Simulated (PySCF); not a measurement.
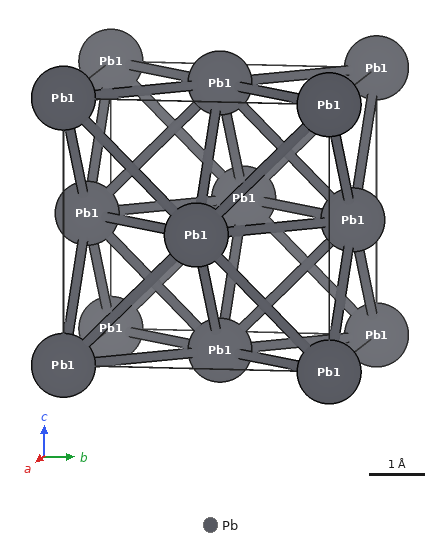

*The structure as given in the input (ball-and-stick view of the cell 4 times as large as that of the calculation, set on its symmetry axes, seen slightly off an axis; atoms are numbered from 1 in the order of the input). An atom can appear more than once, as a periodic image.*

**Band-structure run, with input and output: Pb (part 1 of 3)**

System: Pb (Fm-3m, 1 atom in the cell).
Method: Kohn-Sham DFT of a periodic cell in Gaussian orbitals, LDA, DZVP-MOLOPT-SR/GTH-PBE, no spin polarisation (PySCF 2.14.0).

The structure derives from an entry of the Crystallography Open Database. It belongs to a series of runs on one base structure; here: functional = LDA.

**The program's output**
```
Discarded 0 diffused primitive functions, 0 contracted functions

PySCF version 2.14.0

[INPUT] verbose = 4
[INPUT] num. atoms = 1
[INPUT] num. electrons = 4
[INPUT] charge = 0
[INPUT] spin (= nelec alpha-beta = 2S) = 0
[INPUT] symmetry False subgroup None
[INPUT] Mole.unit = angstrom
[INPUT] Symbol           X                Y                Z      unit          X                Y                Z       unit  Magmom
[INPUT]  1 Pb     0.000000000000   0.000000000000   0.000000000000 AA    0.000000000000   0.000000000000   0.000000000000 Bohr   0.0

nuclear repulsion = -3.92110694027915
number of shells = 3
number of NR pGTOs = 45
number of NR cGTOs = 13
basis = DZVP-MOLOPT-SR-GTH-q4
ecp = {}
lattice vectors  a1 [0.000000000, 4.677109953, 4.677109953]
                 a2 [4.677109953, 0.000000000, 4.677109953]
                 a3 [4.677109953, 4.677109953, 0.000000000]
dimension = 3
low_dim_ft_type = None
Cell volume = 204.627
exp_to_discard = 0.02
rcut = 29.603194992174124 (nimgs = [6 6 6])
precision = 1e-08
pseudo = GTH-PBE-q4
ke_cutoff = 58
    = [25 25 25] mesh (15625 PWs)
[Cell] Point group symbol:  m-3m
time reversal: False
k-points in IBZ                         weights
  0:  0.000000,  0.000000,  0.000000    1/343
  1:  0.571429,  0.571429, -0.000000    6/343
  2:  0.571429,  0.571429,  0.571429    8/343
  3:  0.714286,  0.714286, -0.000000    6/343
  4:  0.714286,  0.714286,  0.285714    24/343
  5:  0.714286,  0.714286,  0.428571    12/343
  6:  0.714286,  0.714286,  0.714286    8/343
  7:  0.857143,  0.428571,  0.428571    12/343
  8:  0.857143,  0.571429,  0.285714    24/343
  9:  0.857143,  0.571429,  0.428571    24/343
 10:  0.857143,  0.571429,  0.571429    24/343
 11:  0.857143,  0.714286,  0.428571    48/343
 12:  0.857143,  0.714286,  0.571429    24/343
 13:  0.857143,  0.857143, -0.000000    6/343
 14:  0.857143,  0.857143,  0.142857    24/343
 15:  0.857143,  0.857143,  0.285714    24/343
 16:  0.857143,  0.857143,  0.428571    24/343
 17:  0.857143,  0.857143,  0.571429    24/343
 18:  0.857143,  0.857143,  0.714286    12/343
 19:  0.857143,  0.857143,  0.857143    8/343
Create scanner for <class 'pyscf.pbc.scf.smearing.SmearingKsymAdaptedKRKS'>
Set new lattice vectors
[[0.      2.47502 2.47502]
 [2.47502 0.      2.47502]
 [2.47502 2.47502 0.     ]]
New geometry
   1 Pb     0.000000000000   0.000000000000   0.000000000000 AA    0.000000000000   0.000000000000   0.000000000000 Bohr
Discarded 0 diffused primitive functions, 0 contracted functions
time reversal: False
k-points in IBZ                         weights
  0:  0.000000,  0.000000,  0.000000    1/343
  1:  0.000000,  0.000000,  0.142857    1/343
  2:  0.000000,  0.000000,  0.285714    1/343
  3:  0.000000,  0.000000,  0.428571    1/343
  4:  0.000000,  0.000000,  0.571429    1/343
  5:  0.000000,  0.000000,  0.714286    1/343
  6:  0.000000,  0.000000,  0.857143    1/343
  7: -0.000000,  0.142857,  0.000000    1/343
  8: -0.000000,  0.142857,  0.142857    1/343
  9:  0.000000,  0.142857,  0.285714    1/343
 10: -0.000000,  0.142857,  0.428571    1/343
 11: -0.000000,  0.142857,  0.571429    1/343
 12:  0.000000,  0.142857,  0.714286    1/343
 13: -0.000000,  0.142857,  0.857143    1/343
 14: -0.000000,  0.285714,  0.000000    1/343
 15: -0.000000,  0.285714,  0.142857    1/343
 16: -0.000000,  0.285714,  0.285714    1/343
 17: -0.000000,  0.285714,  0.428571    1/343
 18:  0.000000,  0.285714,  0.571429    1/343
 19:  0.000000,  0.285714,  0.714286    1/343
 20: -0.000000,  0.285714,  0.857143    1/343
 21: -0.000000,  0.428571,  0.000000    1/343
 22:  0.000000,  0.428571,  0.142857    1/343
 23:  0.000000,  0.428571,  0.285714    1/343
 24: -0.000000,  0.428571,  0.428571    1/343
 25:  0.000000,  0.428571,  0.571429    1/343
 26:  0.000000,  0.428571,  0.714286    1/343
 27:  0.000000,  0.428571,  0.857143    1/343
 28: -0.000000,  0.571429,  0.000000    1/343
 29:  0.000000,  0.571429,  0.142857    1/343
 30: -0.000000,  0.571429,  0.285714    1/343
 31:  0.000000,  0.571429,  0.428571    1/343
 32: -0.000000,  0.571429,  0.571429    1/343
 33: -0.000000,  0.571429,  0.714286    1/343
 34: -0.000000,  0.571429,  0.857143    1/343
 35: -0.000000,  0.714286,  0.000000    1/343
 36:  0.000000,  0.714286,  0.142857    1/343
 37:  0.000000,  0.714286,  0.285714    1/343
 38: -0.000000,  0.714286,  0.428571    1/343
 39: -0.000000,  0.714286,  0.571429    1/343
 40:  0.000000,  0.714286,  0.714286    1/343
 41: -0.000000,  0.714286,  0.857143    1/343
 42: -0.000000,  0.857143,  0.000000    1/343
 43:  0.000000,  0.857143,  0.142857    1/343
 44:  0.000000,  0.857143,  0.285714    1/343
 45: -0.000000,  0.857143,  0.428571    1/343
 46:  0.000000,  0.857143,  0.571429    1/343
 47: -0.000000,  0.857143,  0.714286    1/343
 48: -0.000000,  0.857143,  0.857143    1/343
 49:  0.142857, -0.000000, -0.000000    1/343
 50:  0.142857, -0.000000,  0.142857    1/343
 51:  0.142857,  0.000000,  0.285714    1/343
 52:  0.142857, -0.000000,  0.428571    1/343
 53:  0.142857,  0.000000,  0.571429    1/343
 54:  0.142857,  0.000000,  0.714286    1/343
 55:  0.142857, -0.000000,  0.857143    1/343
 56:  0.142857,  0.142857,  0.000000    1/343
 57:  0.142857,  0.142857,  0.142857    1/343
 58:  0.142857,  0.142857,  0.285714    1/343
 59:  0.142857,  0.142857,  0.428571    1/343
 60:  0.142857,  0.142857,  0.571429    1/343
 61:  0.142857,  0.142857,  0.714286    1/343
 62:  0.142857,  0.142857,  0.857143    1/343
 63:  0.142857,  0.285714, -0.000000    1/343
 64:  0.142857,  0.285714,  0.142857    1/343
 65:  0.142857,  0.285714,  0.285714    1/343
 66:  0.142857,  0.285714,  0.428571    1/343
 67:  0.142857,  0.285714,  0.571429    1/343
 68:  0.142857,  0.285714,  0.714286    1/343
 69:  0.142857,  0.285714,  0.857143    1/343
 70:  0.142857,  0.428571, -0.000000    1/343
 71:  0.142857,  0.428571,  0.142857    1/343
 72:  0.142857,  0.428571,  0.285714    1/343
 73:  0.142857,  0.428571,  0.428571    1/343
 74:  0.142857,  0.428571,  0.571429    1/343
 75:  0.142857,  0.428571,  0.714286    1/343
 76:  0.142857,  0.428571,  0.857143    1/343
 77:  0.142857,  0.571429,  0.000000    1/343
 78:  0.142857,  0.571429,  0.142857    1/343
 79:  0.142857,  0.571429,  0.285714    1/343
 80:  0.142857,  0.571429,  0.428571    1/343
 81:  0.142857,  0.571429,  0.571429    1/343
 82:  0.142857,  0.571429,  0.714286    1/343
 83:  0.142857,  0.571429,  0.857143    1/343
 84:  0.142857,  0.714286,  0.000000    1/343
 85:  0.142857,  0.714286,  0.142857    1/343
 86:  0.142857,  0.714286,  0.285714    1/343
 87:  0.142857,  0.714286,  0.428571    1/343
 88:  0.142857,  0.714286,  0.571429    1/343
 89:  0.142857,  0.714286,  0.714286    1/343
 90:  0.142857,  0.714286,  0.857143    1/343
 91:  0.142857,  0.857143, -0.000000    1/343
 92:  0.142857,  0.857143,  0.142857    1/343
 93:  0.142857,  0.857143,  0.285714    1/343
 94:  0.142857,  0.857143,  0.428571    1/343
 95:  0.142857,  0.857143,  0.571429    1/343
 96:  0.142857,  0.857143,  0.714286    1/343
 97:  0.142857,  0.857143,  0.857143    1/343
 98:  0.285714, -0.000000, -0.000000    1/343
 99:  0.285714, -0.000000,  0.142857    1/343
100:  0.285714, -0.000000,  0.285714    1/343
101:  0.285714, -0.000000,  0.428571    1/343
102:  0.285714,  0.000000,  0.571429    1/343
103:  0.285714,  0.000000,  0.714286    1/343
104:  0.285714, -0.000000,  0.857143    1/343
105:  0.285714,  0.142857,  0.000000    1/343
106:  0.285714,  0.142857,  0.142857    1/343
107:  0.285714,  0.142857,  0.285714    1/343
108:  0.285714,  0.142857,  0.428571    1/343
109:  0.285714,  0.142857,  0.571429    1/343
110:  0.285714,  0.142857,  0.714286    1/343
111:  0.285714,  0.142857,  0.857143    1/343
112:  0.285714,  0.285714,  0.000000    1/343
113:  0.285714,  0.285714,  0.142857    1/343
114:  0.285714,  0.285714,  0.285714    1/343
115:  0.285714,  0.285714,  0.428571    1/343
116:  0.285714,  0.285714,  0.571429    1/343
117:  0.285714,  0.285714,  0.714286    1/343
118:  0.285714,  0.285714,  0.857143    1/343
119:  0.285714,  0.428571,  0.000000    1/343
120:  0.285714,  0.428571,  0.142857    1/343
121:  0.285714,  0.428571,  0.285714    1/343
122:  0.285714,  0.428571,  0.428571    1/343
123:  0.285714,  0.428571,  0.571429    1/343
124:  0.285714,  0.428571,  0.714286    1/343
125:  0.285714,  0.428571,  0.857143    1/343
126:  0.285714,  0.571429, -0.000000    1/343
127:  0.285714,  0.571429,  0.142857    1/343
128:  0.285714,  0.571429,  0.285714    1/343
129:  0.285714,  0.571429,  0.428571    1/343
130:  0.285714,  0.571429,  0.571429    1/343
131:  0.285714,  0.571429,  0.714286    1/343
132:  0.285714,  0.571429,  0.857143    1/343
133:  0.285714,  0.714286,  0.000000    1/343
134:  0.285714,  0.714286,  0.142857    1/343
135:  0.285714,  0.714286,  0.285714    1/343
136:  0.285714,  0.714286,  0.428571    1/343
137:  0.285714,  0.714286,  0.571429    1/343
138:  0.285714,  0.714286,  0.714286    1/343
139:  0.285714,  0.714286,  0.857143    1/343
140:  0.285714,  0.857143, -0.000000    1/343
141:  0.285714,  0.857143,  0.142857    1/343
142:  0.285714,  0.857143,  0.285714    1/343
143:  0.285714,  0.857143,  0.428571    1/343
144:  0.285714,  0.857143,  0.571429    1/343
145:  0.285714,  0.857143,  0.714286    1/343
146:  0.285714,  0.857143,  0.857143    1/343
147:  0.428571, -0.000000, -0.000000    1/343
148:  0.428571,  0.000000,  0.142857    1/343
149:  0.428571,  0.000000,  0.285714    1/343
150:  0.428571, -0.000000,  0.428571    1/343
151:  0.428571,  0.000000,  0.571429    1/343
152:  0.428571, -0.000000,  0.714286    1/343
153:  0.428571,  0.000000,  0.857143    1/343
154:  0.428571,  0.142857,  0.000000    1/343
155:  0.428571,  0.142857,  0.142857    1/343
156:  0.428571,  0.142857,  0.285714    1/343
157:  0.428571,  0.142857,  0.428571    1/343
158:  0.428571,  0.142857,  0.571429    1/343
159:  0.428571,  0.142857,  0.714286    1/343
160:  0.428571,  0.142857,  0.857143    1/343
161:  0.428571,  0.285714,  0.000000    1/343
162:  0.428571,  0.285714,  0.142857    1/343
163:  0.428571,  0.285714,  0.285714    1/343
164:  0.428571,  0.285714,  0.428571    1/343
165:  0.428571,  0.285714,  0.571429    1/343
166:  0.428571,  0.285714,  0.714286    1/343
167:  0.428571,  0.285714,  0.857143    1/343
168:  0.428571,  0.428571, -0.000000    1/343
169:  0.428571,  0.428571,  0.142857    1/343
170:  0.428571,  0.428571,  0.285714    1/343
171:  0.428571,  0.428571,  0.428571    1/343
172:  0.428571,  0.428571,  0.571429    1/343
173:  0.428571,  0.428571,  0.714286    1/343
174:  0.428571,  0.428571,  0.857143    1/343
175:  0.428571,  0.571429,  0.000000    1/343
176:  0.428571,  0.571429,  0.142857    1/343
177:  0.428571,  0.571429,  0.285714    1/343
178:  0.428571,  0.571429,  0.428571    1/343
179:  0.428571,  0.571429,  0.571429    1/343
180:  0.428571,  0.571429,  0.714286    1/343
181:  0.428571,  0.571429,  0.857143    1/343
182:  0.428571,  0.714286,  0.000000    1/343
183:  0.428571,  0.714286,  0.142857    1/343
184:  0.428571,  0.714286,  0.285714    1/343
185:  0.428571,  0.714286,  0.428571    1/343
186:  0.428571,  0.714286,  0.571429    1/343
187:  0.428571,  0.714286,  0.714286    1/343
188:  0.428571,  0.714286,  0.857143    1/343
189:  0.428571,  0.857143,  0.000000    1/343
190:  0.428571,  0.857143,  0.142857    1/343
191:  0.428571,  0.857143,  0.285714    1/343
192:  0.428571,  0.857143,  0.428571    1/343
193:  0.428571,  0.857143,  0.571429    1/343
194:  0.428571,  0.857143,  0.714286    1/343
195:  0.428571,  0.857143,  0.857143    1/343
196:  0.571429, -0.000000, -0.000000    1/343
197:  0.571429,  0.000000,  0.142857    1/343
198:  0.571429, -0.000000,  0.285714    1/343
199:  0.571429,  0.000000,  0.428571    1/343
200:  0.571429, -0.000000,  0.571429    1/343
201:  0.571429, -0.000000,  0.714286    1/343
202:  0.571429, -0.000000,  0.857143    1/343
203:  0.571429,  0.142857, -0.000000    1/343
204:  0.571429,  0.142857,  0.142857    1/343
205:  0.571429,  0.142857,  0.285714    1/343
206:  0.571429,  0.142857,  0.428571    1/343
207:  0.571429,  0.142857,  0.571429    1/343
208:  0.571429,  0.142857,  0.714286    1/343
209:  0.571429,  0.142857,  0.857143    1/343
210:  0.571429,  0.285714,  0.000000    1/343
211:  0.571429,  0.285714,  0.142857    1/343
212:  0.571429,  0.285714,  0.285714    1/343
213:  0.571429,  0.285714,  0.428571    1/343
214:  0.571429,  0.285714,  0.571429    1/343
215:  0.571429,  0.285714,  0.714286    1/343
216:  0.571429,  0.285714,  0.857143    1/343
217:  0.571429,  0.428571,  0.000000    1/343
218:  0.571429,  0.428571,  0.142857    1/343
219:  0.571429,  0.428571,  0.285714    1/343
220:  0.571429,  0.428571,  0.428571    1/343
221:  0.571429,  0.428571,  0.571429    1/343
222:  0.571429,  0.428571,  0.714286    1/343
223:  0.571429,  0.428571,  0.857143    1/343
224:  0.571429,  0.571429,  0.000000    1/343
225:  0.571429,  0.571429,  0.142857    1/343
226:  0.571429,  0.571429,  0.285714    1/343
227:  0.571429,  0.571429,  0.428571    1/343
228:  0.571429,  0.571429,  0.571429    1/343
229:  0.571429,  0.571429,  0.714286    1/343
230:  0.571429,  0.571429,  0.857143    1/343
231:  0.571429,  0.714286, -0.000000    1/343
232:  0.571429,  0.714286,  0.142857    1/343
233:  0.571429,  0.714286,  0.285714    1/343
234:  0.571429,  0.714286,  0.428571    1/343
235:  0.571429,  0.714286,  0.571429    1/343
236:  0.571429,  0.714286,  0.714286    1/343
237:  0.571429,  0.714286,  0.857143    1/343
238:  0.571429,  0.857143,  0.000000    1/343
239:  0.571429,  0.857143,  0.142857    1/343
240:  0.571429,  0.857143,  0.285714    1/343
241:  0.571429,  0.857143,  0.428571    1/343
242:  0.571429,  0.857143,  0.571429    1/343
243:  0.571429,  0.857143,  0.714286    1/343
244:  0.571429,  0.857143,  0.857143    1/343
245:  0.714286, -0.000000, -0.000000    1/343
246:  0.714286, -0.000000,  0.142857    1/343
247:  0.714286,  0.000000,  0.285714    1/343
248:  0.714286, -0.000000,  0.428571    1/343
249:  0.714286, -0.000000,  0.571429    1/343
250:  0.714286,  0.000000,  0.714286    1/343
251:  0.714286, -0.000000,  0.857143    1/343
252:  0.714286,  0.142857, -0.000000    1/343
253:  0.714286,  0.142857,  0.142857    1/343
254:  0.714286,  0.142857,  0.285714    1/343
255:  0.714286,  0.142857,  0.428571    1/343
256:  0.714286,  0.142857,  0.571429    1/343
257:  0.714286,  0.142857,  0.714286    1/343
258:  0.714286,  0.142857,  0.857143    1/343
259:  0.714286,  0.285714,  0.000000    1/343
260:  0.714286,  0.285714,  0.142857    1/343
261:  0.714286,  0.285714,  0.285714    1/343
262:  0.714286,  0.285714,  0.428571    1/343
263:  0.714286,  0.285714,  0.571429    1/343
264:  0.714286,  0.285714,  0.714286    1/343
265:  0.714286,  0.285714,  0.857143    1/343
266:  0.714286,  0.428571, -0.000000    1/343
267:  0.714286,  0.428571,  0.142857    1/343
268:  0.714286,  0.428571,  0.285714    1/343
269:  0.714286,  0.428571,  0.428571    1/343
270:  0.714286,  0.428571,  0.571429    1/343
271:  0.714286,  0.428571,  0.714286    1/343
272:  0.714286,  0.428571,  0.857143    1/343
273:  0.714286,  0.571429, -0.000000    1/343
274:  0.714286,  0.571429,  0.142857    1/343
275:  0.714286,  0.571429,  0.285714    1/343
276:  0.714286,  0.571429,  0.428571    1/343
277:  0.714286,  0.571429,  0.571429    1/343
278:  0.714286,  0.571429,  0.714286    1/343
279:  0.714286,  0.571429,  0.857143    1/343
280:  0.714286,  0.714286,  0.000000    1/343
281:  0.714286,  0.714286,  0.142857    1/343
282:  0.714286,  0.714286,  0.285714    1/343
283:  0.714286,  0.714286,  0.428571    1/343
284:  0.714286,  0.714286,  0.571429    1/343
285:  0.714286,  0.714286,  0.714286    1/343
286:  0.714286,  0.714286,  0.857143    1/343
287:  0.714286,  0.857143, -0.000000    1/343
288:  0.714286,  0.857143,  0.142857    1/343
289:  0.714286,  0.857143,  0.285714    1/343
290:  0.714286,  0.857143,  0.428571    1/343
291:  0.714286,  0.857143,  0.571429    1/343
292:  0.714286,  0.857143,  0.714286    1/343
293:  0.714286,  0.857143,  0.857143    1/343
294:  0.857143, -0.000000, -0.000000    1/343
295:  0.857143,  0.000000,  0.142857    1/343
296:  0.857143,  0.000000,  0.285714    1/343
297:  0.857143, -0.000000,  0.428571    1/343
298:  0.857143,  0.000000,  0.571429    1/343
299:  0.857143, -0.000000,  0.714286    1/343
300:  0.857143, -0.000000,  0.857143    1/343
301:  0.857143,  0.142857,  0.000000    1/343
302:  0.857143,  0.142857,  0.142857    1/343
303:  0.857143,  0.142857,  0.285714    1/343
304:  0.857143,  0.142857,  0.428571    1/343
305:  0.857143,  0.142857,  0.571429    1/343
306:  0.857143,  0.142857,  0.714286    1/343
307:  0.857143,  0.142857,  0.857143    1/343
308:  0.857143,  0.285714,  0.000000    1/343
309:  0.857143,  0.285714,  0.142857    1/343
310:  0.857143,  0.285714,  0.285714    1/343
311:  0.857143,  0.285714,  0.428571    1/343
312:  0.857143,  0.285714,  0.571429    1/343
313:  0.857143,  0.285714,  0.714286    1/343
314:  0.857143,  0.285714,  0.857143    1/343
315:  0.857143,  0.428571, -0.000000    1/343
316:  0.857143,  0.428571,  0.142857    1/343
317:  0.857143,  0.428571,  0.285714    1/343
318:  0.857143,  0.428571,  0.428571    1/343
319:  0.857143,  0.428571,  0.571429    1/343
320:  0.857143,  0.428571,  0.714286    1/343
321:  0.857143,  0.428571,  0.857143    1/343
322:  0.857143,  0.571429,  0.000000    1/343
323:  0.857143,  0.571429,  0.142857    1/343
324:  0.857143,  0.571429,  0.285714    1/343
325:  0.857143,  0.571429,  0.428571    1/343
326:  0.857143,  0.571429,  0.571429    1/343
327:  0.857143,  0.571429,  0.714286    1/343
328:  0.857143,  0.571429,  0.857143    1/343
329:  0.857143,  0.714286, -0.000000    1/343
330:  0.857143,  0.714286,  0.142857    1/343
331:  0.857143,  0.714286,  0.285714    1/343
332:  0.857143,  0.714286,  0.428571    1/343
333:  0.857143,  0.714286,  0.571429    1/343
334:  0.857143,  0.714286,  0.714286    1/343
335:  0.857143,  0.714286,  0.857143    1/343
336:  0.857143,  0.857143, -0.000000    1/343
337:  0.857143,  0.857143,  0.142857    1/343
338:  0.857143,  0.857143,  0.285714    1/343
339:  0.857143,  0.857143,  0.428571    1/343
340:  0.857143,  0.857143,  0.571429    1/343
341:  0.857143,  0.857143,  0.714286    1/343
342:  0.857143,  0.857143,  0.857143    1/343
time reversal: False
```
